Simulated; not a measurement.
Consider VSi2.

Input

```
crystal:
  lattice:
    - [4.5347995798, 0.0, 0.0]
    - [-2.2673997899, 3.9272516372, 0.0]
    - [0.0, 0.0, 6.31890063]
  atoms:
    - { symbol: V, position: [0.0, 0.5, 0.16666667] }
    - { symbol: V, position: [0.5, 0.5, 0.83333333] }
    - { symbol: V, position: [0.5, 0.0, 0.5] }
    - { symbol: Si, position: [0.83750678, 0.67501355, 0.5] }
    - { symbol: Si, position: [0.16249323, 0.83750678, 0.83333333] }
    - { symbol: Si, position: [0.67501355, 0.83750678, 0.16666667] }
    - { symbol: Si, position: [0.16249322, 0.32498645, 0.5] }
    - { symbol: Si, position: [0.83750678, 0.16249322, 0.83333333] }
    - { symbol: Si, position: [0.32498645, 0.16249323, 0.16666667] }
scf:
  occupations: { method: methfessel_paxton, width: 0.1 }
output:
  forces: true
  stress: true
  eigenvalues: true
  write_density: true
  write_potential: true
  elf: true
  volumetric_format: npy
kpoints:
  mp_grid: { grid: [12, 12, 8] }
hamiltonian:
  xc: pbe
relax:
  f_tol: 0.01
  adjacent_minimum: "off"
  cell: { stress_tol: 0.05 }
```

Command:

```sh
dft run input.yaml --threads 8 --pin off --max-ram 40960MiB --backend cpu --events-out ev --progress --plain --runs-dir out
```

Below, planes, directions and counts refer to the conventional cell (a = 4.57 Å, b = 4.57 Å, c = 6.36 Å, α = 90.00°, β = 90.00°, γ = 120.00°).

The fields are those of the relaxed geometry.

Space group P6₂22; a cell that goes back to a database of computed crystals (as listed there, or changed since), not necessarily the ambient phase; computed without spin polarisation.

Level of theory: DFT PBE, scalar-relativistic, plane waves, PAW.

What can the converged valence pseudo-density and electron localisation function tell about the bonding?

Answer. V–Si (2.62 Å): ρ at the midpoint is about 0.32 e/Å³; the ELF peaks at about 0.75 in the valence shell of Si, 0.9 Å from its nucleus, and is about 0.45 at the midpoint.
V–Si (2.67 Å): ρ at the midpoint is about 0.29 e/Å³; the ELF peaks at about 0.70 in the valence shell of Si, 0.9 Å from its nucleus, and is about 0.40 at the midpoint.

Metal or insulator at this level of theory?

Answer. It is gapless in this calculation (a metal or semimetal).

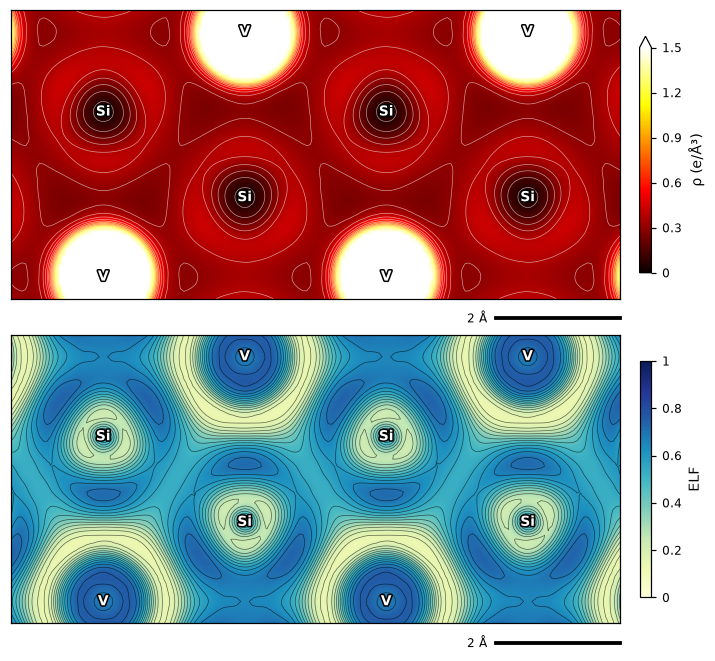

Computed valence pseudo-density and electron localisation function on the (001) plane of the conventional cell, in this order. 

A run of the PBE cell relaxation behind this (9 atoms in its input) took 25 s of wall time on 8 threads of Intel Xeon Platinum 8175M (Skylake/Cascade Lake), with a peak memory of 0.84 GiB. The host was shared, and the program was a development build.
